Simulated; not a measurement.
# InHg: how the settings move a relaxation

Question: which choices in the input matter for InHg?

Computed with an electronic-structure code (reference: DFT, LDA, PAW with the program's default frozen-core files, scalar-relativistic; relaxation of cell and atoms, unless a step's input says otherwise).

### 1 Starting point

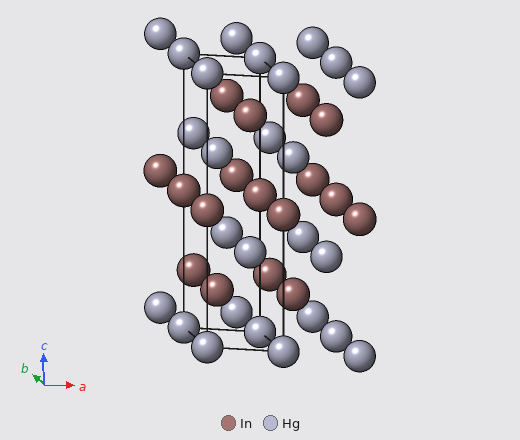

Start, viewed slightly off an axis; indium brown, mercury light grey. 2×2×1 cells are drawn. Atoms on the faces are drawn again on the opposite ones. The cell drawn here is the conventional one.

Coordinates:

```cif
data_structure
_symmetry_space_group_name_H-M 'P 1'
_symmetry_Int_Tables_number 1
_cell_length_a 4.8257
_cell_length_b 4.8257
_cell_length_c 4.8257
_cell_angle_alpha 43.700
_cell_angle_beta 43.700
_cell_angle_gamma 43.700
_cell_volume 48.69
loop_
_atom_site_label
_atom_site_type_symbol
_atom_site_fract_x
_atom_site_fract_y
_atom_site_fract_z
_atom_site_occupancy
In1 In 0.50000 0.50000 0.50000 1
Hg1 Hg 0.00000 0.00000 0.00000 1
```

### 2 Reference

File input.yaml:

```yaml
crystal:
  lattice:
    - [1.796, 1.03692108347, 4.3573333333]
    - [-1.796, 1.03692108347, 4.3573333333]
    - [0.0, -2.07384216693, 4.3573333333]
  atoms:
    - { symbol: In, position: [0.5, 0.5, 0.5] }
    - { symbol: Hg, position: [0.0, 0.0, 0.0] }
kpoints:
  mp_grid: { grid: [14, 14, 14] }
scf:
  occupations: { method: fermi_dirac, width: 0.1 }
hamiltonian:
  xc: lda
  pseudopotentials: { kind: paw }
relax:
  f_tol: 0.002
  max_steps: 80
  cell: {}
output:
  forces: true
  stress: true
```

Run with:

```
> dft run input.yaml --threads 1 --pin off --max-ram 3072MiB --backend cpu --events-out ev --progress --plain --runs-dir out
```

Excerpt of the output:

```text
[...]
Basis set: ecut = 420 eV, 921 PW (Γ)
[...]
k-points: 288 of 2744
[...]
SCF iter   1: F=—  HF=-18979.695509 eV  |F-HF|=—  |Δ(HF+E_count)|=         —  Δρ=6.59e-3  dr2=1.43e-2  ethr=1.77e-3  ⟨swp⟩=6.0  Hψ=26461  notcnv=0
preconditioner: auto → Kerker (q_TF=auto, 2.557 Å⁻¹)  [metal: Δε(μ)=0.019 eV  Ē_g=14.291 eV  σ=0.100 eV  W_gap=0.05  n_scr=14 (ndim 8)  ℏωp=26.6 eV  f_vac=0.000  D(μ)=0.75/eV (n_scr^D=2)]
SCF iter   2: F=—  HF=-18979.691018 eV  |F-HF|=—  |Δ(HF+E_count)|=   4.49e-3  Δρ=2.67e-3  dr2=2.25e-3  ethr=4.33e-5  ⟨swp⟩=2.1  Hψ=10992  notcnv=0
[...]
relax step   1: F+E_penalty+E_count = -18979.69014402 eV  Δ(F+E_penalty+E_count) = +0.000e0 eV  max|allowed force component| = 5.047e-29 eV/Å  Δτ_max = 0.0000 Å  P = -1.730 GPa  Ω = 48.688 Å³  (6 SCF iters, dr2 threshold 1.00e-7 eV, accepted)
[...]
Basis set: ecut = 420 eV, 909 PW (Γ)
[...]
relax step   2: F+E_penalty+E_count = -18979.70191423 eV  Δ(F+E_penalty+E_count) = -1.177e-2 eV  max|allowed force component| = 3.234e-29 eV/Å  Δτ_max = 0.0000 Å  P = +0.326 GPa  Ω = 46.746 Å³  energy of the carried Pulay correction = +3.558e-4 eV  (6 SCF iter
[...]
relax step   3: F+E_penalty+E_count = -18979.70229171 eV  Δ(F+E_penalty+E_count) = -3.775e-4 eV  max|allowed force component| = 4.207e-30 eV/Å  Δτ_max = 0.0000 Å  P = +0.012 GPa  Ω = 47.057 Å³  energy of the carried Pulay correction = +2.983e-4 eV  (5 SCF iter
[...]
relax step   4: F+E_penalty+E_count = -18979.70235172 eV  Δ(F+E_penalty+E_count) = -6.001e-5 eV  max|allowed force component| = 1.599e-28 eV/Å  Δτ_max = 0.0000 Å  P = -0.010 GPa  Ω = 47.112 Å³  energy of the carried Pulay correction = +2.883e-4 eV  (4 SCF iter
[...]
SCF iter   5: F=—  HF=-18979.702055 eV  |F-HF|=—  |Δ(HF+E_count)|=  1.75e-10  Δρ=1.85e-7  dr2=3.37e-11  ethr=1.84e-12  ⟨swp⟩=2.0  Hψ=6576  notcnv=0
SCF iter   6: F=-18979.702055 eV  HF=-18979.702055 eV  |F-HF|=0.00e0  |Δ(HF+E_count)|=  3.64e-12  Δρ=4.19e-8  dr2=5.75e-13  ethr=1.00e-12  ⟨swp⟩=5.6  Hψ=23981  notcnv=0
[...]
relax step   5: F+E_penalty+E_count = -18979.70205543 eV  Δ(F+E_penalty+E_count) = +2.963e-4 eV  max|allowed force component| = 6.311e-29 eV/Å  Δτ_max = 0.0000 Å  P = -0.008 GPa  Ω = 47.112 Å³  stress off target by 3.60e-2 GPa  SCF on the basis re-selected at 
[...]
SCF converged after 6 iterations
Free energy (F): -18979.702055 eV
[...]
E sigma→0 (E₀):  -18979.689741 eV
[...]
Fermi energy:    13.082395 eV
[...]
  P = ⅓ Tr σ = -0.0082 GPa (-0.082 kbar)
--- Relaxed structure (4 steps of the walk, 4 accepted, 1 SCFs on fresh bases) ---
[...]
```

It took 60 s on 1 thread of Arm Neoverse V2, shared host; peak memory 0.52 GiB.

### 3 Changed: mp_grid.grid [9, 9, 9]

Edit input.yaml of step 2 so:

```diff
@@ -9,3 +9,3 @@
 kpoints:
-  mp_grid: { grid: [14, 14, 14] }
+  mp_grid: { grid: [9, 9, 9] }
 scf:
```

Run with:

```
> dft run input.yaml --threads 1 --pin off --max-ram 3072MiB --backend cpu --events-out ev --progress --plain --runs-dir out
```

The log of the run:

```text
Engine: dft
Pseudopotentials: kind: paw
Pseudopotential: In, paw, valence charge 13, recommended cutoff 420 eV (normal), In.paw
Pseudopotential: Hg, paw, valence charge 20, recommended cutoff 420 eV (normal), Hg.paw
Functional definition: SPW92
  exchange = slater_x
  correlation = pw_c
Crystal: 2 atoms, lattice volume = 48.688 Å³
Basis set: ecut = 420 eV, 921 PW (Γ)
Bands: 21, of which v1, the nominal top of the filled ones, is band 17 counted from 1 (16 counted from 0)
Symmetry: 12 space group operations
Space group: R-3m (ITA 166), of the structure as read, at distance tolerance 3.7e-5 Å
k-points: 85 of 729
Non-local potential: In, projectors of the file, l = 0: 2, l = 1: 2, l = 2: 2, l = 3: 2
Non-local potential: Hg, projectors of the file, l = 0: 3, l = 1: 2, l = 2: 2, l = 3: 1
PAW form: soft (Blöchl's): semilocal exchange-correlation on the pseudo side does not see the compensation charge
PAW frozen core: In, regenerated for the run's functional, and the local potential with it (the file was generated under x = pbe(κ = 0.804, μ = 0.2195149727645171), c = pbe(β = 0.06672455060314922))
PAW frozen core: Hg, regenerated for the run's functional, and the local potential with it (the file was generated under x = pbe(κ = 0.804, μ = 0.2195149727645171), c = pbe(β = 0.06672455060314922))
PAW one-centre angular grid: In, 590 points (default); XC on 64 Gauss nodes
PAW one-centre angular grid: Hg, 590 points (default); XC on 64 Gauss nodes
Initial density: superposition of atomic densities (neutral atoms: chi_scale 0, normalization atom), corrected by the library's trained network
Initial wavefunctions: pseudopotential atomic-orbital guess
Functional: x = slater, c = lda
SCF iter   1: F=—  HF=-18979.686783 eV  |F-HF|=—  |Δ(HF+E_count)|=         —  Δρ=6.60e-3  dr2=1.42e-2  ethr=1.77e-3  ⟨swp⟩=6.0  Hψ=7811  notcnv=0
preconditioner: auto → Kerker (q_TF=auto, 2.557 Å⁻¹)  [metal: Δε(μ)=0.042 eV  Ē_g=14.295 eV  σ=0.100 eV  W_gap=0.11  n_scr=14 (ndim 8)  ℏωp=26.6 eV  f_vac=0.000  D(μ)=1.01/eV (n_scr^D=2)]
SCF iter   2: F=—  HF=-18979.682316 eV  |F-HF|=—  |Δ(HF+E_count)|=   4.47e-3  Δρ=2.67e-3  dr2=2.18e-3  ethr=4.30e-5  ⟨swp⟩=2.1  Hψ=3267  notcnv=0
SCF iter   3: F=—  HF=-18979.681489 eV  |F-HF|=—  |Δ(HF+E_count)|=   8.28e-4  Δρ=5.10e-4  dr2=6.33e-5  ethr=6.60e-6  ⟨swp⟩=2.6  Hψ=2701  notcnv=0  defer=1
SCF iter   4: F=—  HF=-18979.681484 eV  |F-HF|=—  |Δ(HF+E_count)|=   4.91e-6  Δρ=7.09e-5  dr2=2.76e-6  ethr=1.92e-7  ⟨swp⟩=3.0  Hψ=3137  notcnv=0  defer=1
SCF iter   5: F=—  HF=-18979.681483 eV  |F-HF|=—  |Δ(HF+E_count)|=   4.75e-7  Δρ=2.25e-5  dr2=3.76e-7  ethr=8.37e-9  ⟨swp⟩=2.4  Hψ=2604  notcnv=0  defer=1
SCF iter   6: F=-18979.681483 eV  HF=-18979.681483 eV  |F-HF|=3.81e-8  |Δ(HF+E_count)|=   9.47e-8  Δρ=8.84e-6  dr2=5.64e-8  ethr=3.03e-10  ⟨swp⟩=4.2  Hψ=5602  notcnv=0
SCF 1 converged in 6 iterations: F = -18979.681483 eV  dr2 = 5.64e-8
relax step   1: F+E_penalty+E_count = -18979.68148312 eV  Δ(F+E_penalty+E_count) = +0.000e0 eV  max|allowed force component| = 5.541e-29 eV/Å  Δτ_max = 0.0000 Å  P = -1.655 GPa  Ω = 48.688 Å³  (6 SCF iters, dr2 threshold 1.00e-7 eV, accepted)
Crystal: 2 atoms, lattice volume = 46.787 Å³
Basis set: ecut = 420 eV, 903 PW (Γ)
Initial density: handed on by an earlier stage of this run
Initial wavefunctions: those handed on with the density
iter 1 solved again at ethr=1.54e-5 eV; its pass at ethr=3.10e-3 eV (dr2=5.10e-3 eV) is discarded
SCF iter   1: F=—  HF=-18979.693011 eV  |F-HF|=—  |Δ(HF+E_count)|=         —  Δρ=2.67e-3  dr2=5.08e-3  ethr=1.54e-5  ⟨swp⟩=1.0  Hψ=10831  notcnv=0
preconditioner: auto → Kerker (q_TF=auto, 2.574 Å⁻¹)  [metal: Δε(μ)=0.036 eV  Ē_g=14.594 eV  σ=0.100 eV  W_gap=0.09  n_scr=14 (ndim 8)  ℏωp=27.1 eV  f_vac=0.000  D(μ)=1.03/eV (n_scr^D=2)]
SCF iter   2: F=—  HF=-18979.691848 eV  |F-HF|=—  |Δ(HF+E_count)|=   1.16e-3  Δρ=1.33e-3  dr2=1.32e-3  ethr=1.54e-5  ⟨swp⟩=1.7  Hψ=2133  notcnv=0
SCF iter   3: F=—  HF=-18979.691454 eV  |F-HF|=—  |Δ(HF+E_count)|=   3.95e-4  Δρ=3.71e-4  dr2=8.43e-5  ethr=3.99e-6  ⟨swp⟩=2.0  Hψ=2295  notcnv=0
SCF iter   4: F=—  HF=-18979.691430 eV  |F-HF|=—  |Δ(HF+E_count)|=   2.40e-5  Δρ=7.13e-5  dr2=4.61e-6  ethr=2.55e-7  ⟨swp⟩=2.0  Hψ=2016  notcnv=0
SCF iter   5: F=—  HF=-18979.691428 eV  |F-HF|=—  |Δ(HF+E_count)|=   1.29e-6  Δρ=2.32e-5  dr2=5.05e-7  ethr=1.40e-8  ⟨swp⟩=2.4  Hψ=2653  notcnv=0
SCF iter   6: F=-18979.691428 eV  HF=-18979.691428 eV  |F-HF|=5.09e-9  |Δ(HF+E_count)|=   1.27e-7  Δρ=4.98e-6  dr2=1.49e-8  ethr=6.06e-10  ⟨swp⟩=4.4  Hψ=5624  notcnv=0
SCF 2 converged in 6 iterations: F = -18979.691428 eV  dr2 = 1.49e-8
relax step   2: F+E_penalty+E_count = -18979.69142818 eV  Δ(F+E_penalty+E_count) = -9.945e-3 eV  max|allowed force component| = 2.130e-29 eV/Å  Δτ_max = 0.0000 Å  P = +0.211 GPa  Ω = 46.787 Å³  energy of the carried Pulay correction = +3.473e-4 eV  (6 SCF iters, dr2 threshold 2.00e-7 eV, accepted)
Crystal: 2 atoms, lattice volume = 47.001 Å³
Basis set: ecut = 420 eV, 909 PW (Γ)
iter 1 solved again at ethr=2.17e-7 eV; its pass at ethr=3.10e-3 eV (dr2=7.15e-5 eV) is discarded
SCF iter   1: F=—  HF=-18979.691640 eV  |F-HF|=—  |Δ(HF+E_count)|=         —  Δρ=2.85e-4  dr2=6.51e-5  ethr=2.17e-7  ⟨swp⟩=2.5  Hψ=9392  notcnv=0
preconditioner: auto → Kerker (q_TF=auto, 2.572 Å⁻¹)  [metal: Δε(μ)=0.016 eV  Ē_g=14.600 eV  σ=0.100 eV  W_gap=0.04  n_scr=14 (ndim 8)  ℏωp=27.1 eV  f_vac=0.000  D(μ)=1.04/eV (n_scr^D=2)]
SCF iter   2: F=—  HF=-18979.691626 eV  |F-HF|=—  |Δ(HF+E_count)|=   1.41e-5  Δρ=1.49e-4  dr2=1.95e-5  ethr=1.97e-7  ⟨swp⟩=1.9  Hψ=2280  notcnv=0
SCF iter   3: F=—  HF=-18979.691620 eV  |F-HF|=—  |Δ(HF+E_count)|=   5.94e-6  Δρ=4.13e-5  dr2=1.79e-6  ethr=5.91e-8  ⟨swp⟩=2.0  Hψ=2216  notcnv=0
SCF iter   4: F=-18979.691620 eV  HF=-18979.691620 eV  |F-HF|=8.06e-8  |Δ(HF+E_count)|=   5.32e-7  Δρ=1.21e-5  dr2=1.26e-7  ethr=5.22e-10  ⟨swp⟩=3.1  Hψ=6442  notcnv=0
SCF 3 converged in 4 iterations: F = -18979.691620 eV  dr2 = 1.26e-7
relax step   3: F+E_penalty+E_count = -18979.69161958 eV  Δ(F+E_penalty+E_count) = -1.914e-4 eV  max|allowed force component| = 8.415e-30 eV/Å  Δτ_max = 0.0000 Å  P = +0.004 GPa  Ω = 47.001 Å³  energy of the carried Pulay correction = +3.076e-4 eV  (4 SCF iters, dr2 threshold 1.72e-7 eV, accepted)
[... 9 lines left out ...]
relax step   4: F+E_penalty+E_count = -18979.69191845 eV  Δ(F+E_penalty+E_count) = -2.989e-4 eV  max|allowed force component| = 8.835e-29 eV/Å  Δτ_max = 0.0000 Å  P = -0.100 GPa  Ω = 47.168 Å³  energy of the carried Pulay correction = +2.768e-4 eV  (5 SCF iters, dr2 threshold 5.49e-8 eV, accepted)
[... 8 lines left out ...]
relax step   5: F+E_penalty+E_count = -18979.69235684 eV  Δ(F+E_penalty+E_count) = -4.384e-4 eV  max|allowed force component| = 1.262e-29 eV/Å  Δτ_max = 0.0000 Å  P = -0.121 GPa  Ω = 47.260 Å³  energy of the carried Pulay correction = +2.601e-4 eV  (4 SCF iters, dr2 threshold 2.00e-7 eV, accepted)
[... 10 lines left out ...]
relax step   6: F+E_penalty+E_count = -18979.69478462 eV  Δ(F+E_penalty+E_count) = -2.428e-3 eV  max|allowed force component| = 3.366e-29 eV/Å  Δτ_max = 0.0000 Å  P = -0.059 GPa  Ω = 47.596 Å³  energy of the carried Pulay correction = +1.996e-4 eV  (5 SCF iters, dr2 threshold 2.00e-7 eV, accepted)
[... 9 lines left out ...]
relax step   7: F+E_penalty+E_count = -18979.69475177 eV  Δ(F+E_penalty+E_count) = +3.284e-5 eV  max|allowed force component| = 1.893e-29 eV/Å  Δτ_max = 0.0000 Å  P = +0.019 GPa  Ω = 47.603 Å³  energy of the carried Pulay correction = +1.985e-4 eV  (5 SCF iters, dr2 threshold 2.74e-8 eV, rejected (line search))
[... 11 lines left out ...]
relax step   8: F+E_penalty+E_count = -18979.69481493 eV  Δ(F+E_penalty+E_count) = -3.031e-5 eV  max|allowed force component| = 1.704e-28 eV/Å  Δτ_max = 0.0000 Å  P = +0.037 GPa  Ω = 47.524 Å³  energy of the carried Pulay correction = +2.129e-4 eV  (7 SCF iters, accepted)
Initial wavefunctions: pseudopotential atomic-orbital guess (no wavefunctions were taken with the density)
iter 1 solved again at ethr=1.94e-8 eV; its pass at ethr=3.10e-3 eV (dr2=6.39e-6 eV) is discarded
SCF iter   1: F=—  HF=-18979.694585 eV  |F-HF|=—  |Δ(HF+E_count)|=         —  Δρ=2.11e-4  dr2=7.75e-7  ethr=1.94e-8  ⟨swp⟩=3.9  Hψ=12874  notcnv=0
preconditioner: auto → Kerker (q_TF=auto, 2.567 Å⁻¹)  [metal: Δε(μ)=0.041 eV  Ē_g=14.606 eV  σ=0.100 eV  W_gap=0.10  n_scr=14 (ndim 8)  ℏωp=26.9 eV  f_vac=0.000  D(μ)=0.96/eV (n_scr^D=2)]
SCF iter   2: F=—  HF=-18979.694603 eV  |F-HF|=—  |Δ(HF+E_count)|=   1.75e-5  Δρ=1.08e-4  dr2=2.03e-7  ethr=2.35e-9  ⟨swp⟩=1.0  Hψ=1785  notcnv=0
SCF iter   3: F=—  HF=-18979.694606 eV  |F-HF|=—  |Δ(HF+E_count)|=   3.31e-6  Δρ=3.54e-6  dr2=6.88e-10  ethr=6.14e-10  ⟨swp⟩=1.0  Hψ=1785  notcnv=0
SCF iter   4: F=—  HF=-18979.694606 eV  |F-HF|=—  |Δ(HF+E_count)|=   1.96e-9  Δρ=7.44e-7  dr2=7.72e-11  ethr=2.08e-12  ⟨swp⟩=2.1  Hψ=3168  notcnv=0
SCF iter   5: F=-18979.694606 eV  HF=-18979.694606 eV  |F-HF|=3.64e-12  |Δ(HF+E_count)|=  6.18e-11  Δρ=9.30e-8  dr2=3.60e-12  ethr=1.00e-12  ⟨swp⟩=5.5  Hψ=7488  notcnv=0
SCF 9 converged in 5 iterations: F = -18979.694606 eV  dr2 = 3.60e-12
relax step   9: F+E_penalty+E_count = -18979.69460585 eV  Δ(F+E_penalty+E_count) = +2.091e-4 eV  max|allowed force component| = 1.388e-28 eV/Å  Δτ_max = 0.0000 Å  P = +0.036 GPa  Ω = 47.524 Å³  stress off target by 3.74e-2 GPa  SCF on the basis re-selected at this cell (its energy is not comparable with the rows above)  (5 SCF iters)
basis re-selected at this cell: Δ(F+E_penalty+E_count) = +2.091e-4 eV, ΔP = -0.001 GPa vs the last step (what re-selecting the basis moved, of the pressure what is left beyond the Pulay correction that the steps carried, after the strain that the cell walked since its last selection, with what the two solves' SCF thresholds leave and, on support functions, any second-order correction that the steps lacked; it is no measure of the basis error at this ecutwfc). The dense FFT grid was sized anew with the basis: this SCF ran on 32×32×32 points, the steps before it on 36×36×36, so part of this shift can come from that change (see relax.cell in the input reference). This SCF's stress stands 3.74e-2 GPa from its target on what of the cell is left free (relax.cell.stress_tol is 5.00e-2 GPa) and its largest allowed force component is 1.39e-28 eV/Å (relax.f_tol is 2.00e-3 eV/Å): within both
SCF converged after 5 iterations
Free energy (F): -18979.694606 eV
Harris-Foulkes:  -18979.694606 eV  (|F-HF|=3.64e-12)
Internal energy: -18979.663860 eV  (E = F + TS)
E sigma→0 (E₀):  -18979.679233 eV
Entropy (-TS):   -0.030746 eV (-15.373 meV/atom)
Fermi energy:    12.939874 eV
--- Per-component energies (eV) ---
  E_band       = -426.093772
  E_kinetic    = 848.513192
  E_local      = -3745.035756  (includes V_loc(G=0)·N_el)
  E_nonlocal   = 448.411139
  E_hartree    = 1567.470159
  E_xc         = -434.274221
  E_vxc        = -365.269934  (∫ρ·V_xc dr)
  E_paw        = -13668.222397  (= ΣΔE_a)
  E_vpaw       = -747.653689  (= ΣTr[D̂ρ^β])
  E_aug_tail   = 0.000880  (compensation charges beyond the density's cutoff)
  E_ewald      = -3997.387485
  E_core_change = 0.860629  (= ΣΔE_core)
  E_smearing   = -0.030746  (= −TS)
  E_closure    = -0.000000  (closes the sum)
  Σ components = -18979.694606   (vs F -18979.694606, Δ=0.00e0)
--- Forces (eV/Å), atoms counted from 1 ---
  atom   1  In    -0.00000000     0.00000000     0.00000000
  atom   2  Hg     0.00000000     0.00000000    -0.00000000
  max |Σ_I F_I| component: 2.61e-28 eV/Å
--- Stress (GPa, compression-positive) ---
        0.037440      -0.000000      -0.000000
       -0.000000       0.037440      -0.000000
       -0.000000      -0.000000       0.031817
  P = ⅓ Tr σ = 0.0356 GPa (0.356 kbar)
--- Relaxed structure (8 steps of the walk, 7 accepted, 1 SCFs on fresh bases) ---
  F+E_penalty+E_count = -18979.69460585 eV   max|allowed force component| = 1.388e-28 eV/Å   (the final SCF, on the basis selected at the relaxed cell)
  cell:  # Å, volume = 47.5239 Å³
    - [1.821355198310339, 1.0515599140359804, 4.135536397456656]
    - [-1.821355198310339, 1.0515599140359804, 4.135536397456656]
    - [-2.1910313122307443e-32, -2.103119828067215, 4.135536397457863]
  atoms:
    - { symbol: In, position: [0.4999999999999999, 0.4999999999999999, 0.49999999999999983] }
    - { symbol: Hg, position: [-9.847393177095272e-34, 5.076759896402934e-34, -2.394990361223233e-34] }
```

Run time: 32 s. Hardware: 1 thread of Arm Neoverse V2, shared host; peak memory 0.38 GiB.

Changing the k-point mesh moves the energy by +3.7 meV/atom, and the final volume goes from 47.11 to 47.52 Å³. The energy is not variational in the mesh, so the sign tells nothing. Cost: 47 SCF cycles against 27, 32 s against 60 s. The variant is not converged in its settings.

### 4 All runs together

| run | ending | energy change | pressure (GPa) | gap (eV) | force (eV/Å) | cycles | time |
| --- | --- | --- | --- | --- | --- | --- | --- |
| reference | converged | 0 | 0.0 | 0.00 | 0.00 | 27 | 60 s |
| 1: mp_grid.grid [9, 9, 9] | converged | +3.7 meV/atom | 0.0 | 0.00 | 0.00 | 47 | 32 s |

**Reading.** Changing the k-point mesh moves the energy by +3.7 meV/atom, and the final volume goes from 47.11 to 47.52 Å³. The energy is not variational in the mesh, so the sign tells nothing. Cost: 47 SCF cycles against 27, 32 s against 60 s.
